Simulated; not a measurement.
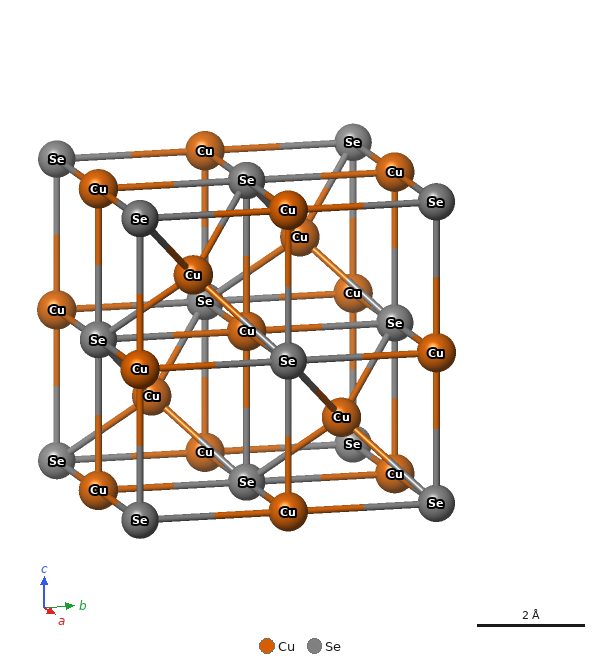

This is crystalline Cu$_{2}$Se (set up in F-43m). The picture is a ball-and-stick view of the conventional cell (4 times the calculation's cell), seen slightly off an axis. Lengths and directions refer to the drawn axes.

Computed with an electronic-structure code, DFT PBE, scalar-relativistic, plane waves, PAW. (plane-wave cutoff 420 eV; occupations gaussian; no spin polarisation) The k-mesh is chosen for each cell (12×12×12, 6×6×6). Smearing widths differ between the runs.

Now this is done to it. Every copper atom is replaced by thallium, which gives Tl$_{2}$Se. Cell and atoms are relaxed again (to zero pressure within 0.1 GPa, forces under 0.01 eV/Å).

The input:
```yaml
crystal:
  lattice:
    - [0.0, 3.7099500765, 3.7099500765]
    - [3.7099500765, 0.0, 3.7099500765]
    - [3.7099500765, 3.7099500765, 0.0]
  atoms:
    - { symbol: Tl, position: [0.75, 0.75, 0.75] }
    - { symbol: Tl, position: [0.5, 0.5, 0.5] }
    - { symbol: Se, position: [0.0, 0.0, 0.0] }
basis:
  ecutwfc: 420
kpoints:
  mp_grid: { grid: [6, 6, 6] }
hamiltonian:
  xc: pbe
scf:
  occupations: { method: gaussian, width: 0.02 }
output:
  forces: true
  stress: true
  eigenvalues: true
relax:
  adjacent_minimum: "off"
  f_tol: 0.01
  max_steps: 60
  cell: { stress_tol: 0.1 }
```

What does the calculation give for the changed structure?

The volume per atom goes from 16.28 to 34.26 Å³. The drawn cell changes as follows: a = b = c 5.803 → 7.436 Å (+28.1 %); the volume changes by +110.4 %. The space group stays F-43m (No. 216).

Drawn alike, the variant:

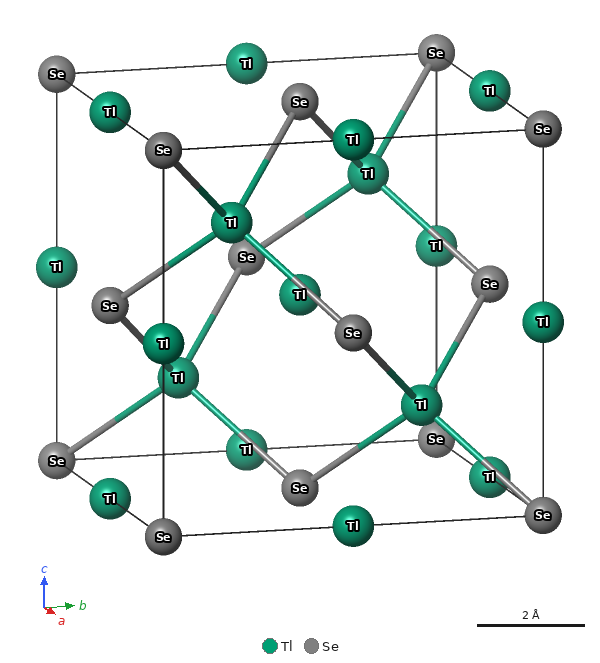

Timing: of two of the runs behind this (PBE cell relaxation; inputs of 3 atoms), the shorter took 3.4 s of wall time and the longer 30 s, on 1 to 2 threads of Arm Neoverse V1 (where recorded). Launch command of the longer: `dft run input.yaml --threads 2 --pin off --max-ram 5120MiB --backend cpu --events-out ev --progress --plain --runs-dir out`. Some hosts were shared, so the times are rough. The program was a development build.
